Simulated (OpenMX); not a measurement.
## A series of single points on V

System: V (Im-3m, 1 atom in the cell).
Method: Kohn-Sham DFT of a periodic cell, PBE, OpenMX 2013 PBE set, spin-polarised (OpenMX 3.8.5).

The 7 runs differ only in the geometry, by an even scaling of the cell at fixed fractional positions. The structure derives from an entry of the Crystallography Open Database.

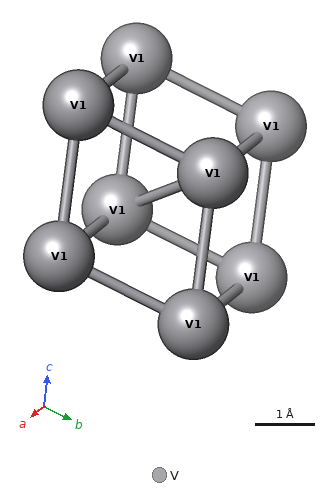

Figure 1. The structure of run 4 (ball-and-stick view of the cell of the calculation, seen slightly off an axis; atoms are numbered from 1 in the order of the input). An atom can appear more than once, as a periodic image.

**Input of run 4**
```
System.CurrrentDirectory             ./
System.Name                          V
DATA.PATH                            ./DFT_DATA13
level.of.stdout                      1
level.of.fileout                     0
Species.Number                       1
<Definition.of.Atomic.Species
  V   V6.0-s3p2d2            V_PBE13
Definition.of.Atomic.Species>

Atoms.Number                         1
Atoms.SpeciesAndCoordinates.Unit     FRAC
<Atoms.SpeciesAndCoordinates
    1  V     0.0000000000    0.0000000000    0.0000000000   7.500  5.500
Atoms.SpeciesAndCoordinates>

Atoms.UnitVectors.Unit               Ang
<Atoms.UnitVectors
    -1.5143500000    1.5143500000    1.5143500000
     1.5143500000   -1.5143500000    1.5143500000
     1.5143500000    1.5143500000   -1.5143500000
Atoms.UnitVectors>

scf.XcType                           GGA-PBE
scf.SpinPolarization                 on
scf.ElectronicTemperature            580.226
scf.energycutoff                     400.0
scf.maxIter                          160
scf.EigenvalueSolver                 band
scf.Kgrid                            13 13 13
scf.Mixing.Type                      rmm-diisk
scf.Init.Mixing.Weight               0.01
scf.Min.Mixing.Weight                0.001
scf.Max.Mixing.Weight                0.2
scf.Mixing.History                   40
scf.Mixing.StartPulay                15
scf.criterion                        1.0e-8
MD.Type                              nomd
```

Command:
```bash
openmx V.dat -nt 1 > V.std
```

Run 6 has the same physical settings and fractional positions; its lattice vectors (Å) are:
```
  -1.534278    1.534278    1.534278
   1.534278   -1.534278    1.534278
   1.534278    1.534278   -1.534278
```

**Results, with one run withheld**

```tsv
run	volume per atom (Å³)	free energy per atom, from the lowest run given (meV)
1	13.058	10.72
2	13.336	1.69
3	13.613	0.00
4	13.891	5.01
5	14.169	16.16
6	14.447	?
7	14.725	54.15
```

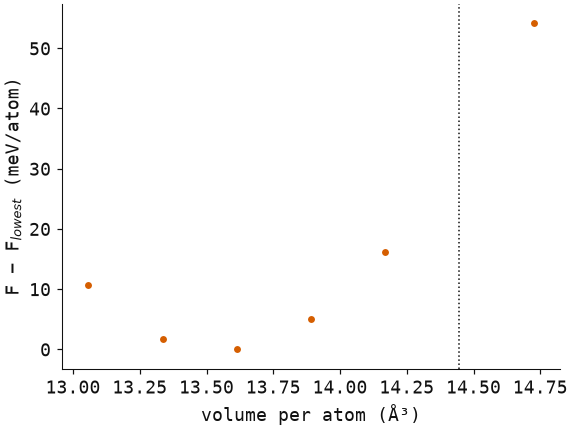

Figure 2. Free energy per atom of the runs given; the dotted line marks run 6.

Fit the runs given and predict run 6.

A cubic polynomial in V^(−2/3) (the Birch–Murnaghan form), fitted to the 6 runs given, misses them by at most 0.03 meV per atom. With x = V^(−2/3) − 0.17397 Å⁻², it reads F = 2.2997 − 2447.8 x + 5.9251e+05 x² + 9463.5 x³ (meV per atom). At run 6 it gives 32.68 meV per atom, and the run itself gives 32.67. The fit has its minimum at 13.539 Å³ per atom, where V d²F/dV² gives 193 GPa: the bulk modulus at this level, since symmetry fixes the shape and the positions.

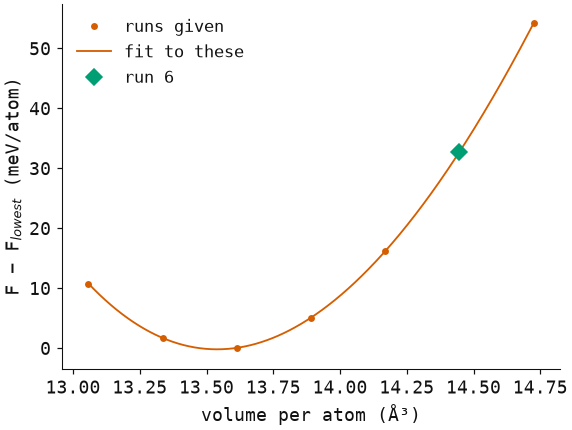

Figure 3. The fit and the withheld run.

**Some lines of the output (run 6)**
```
[...]
  Cell_Volume =     97.491920043071 (Bohr^3)
        Total energy (Hartree) at MD = 1
   kloop=0
   kloop=1
   kloop=1098
```

Notes: With a small basis of atomic orbitals these values can differ much from converged plane-wave results.

Timing: 7 timed runs behind this (PBE single point) took 2.1 to 5.6 min of wall time each (median 3 min), on one thread of Arm Neoverse V2 or Intel Xeon 6975P-C (Granite Rapids). The hosts were shared with other jobs, which can slow a run.
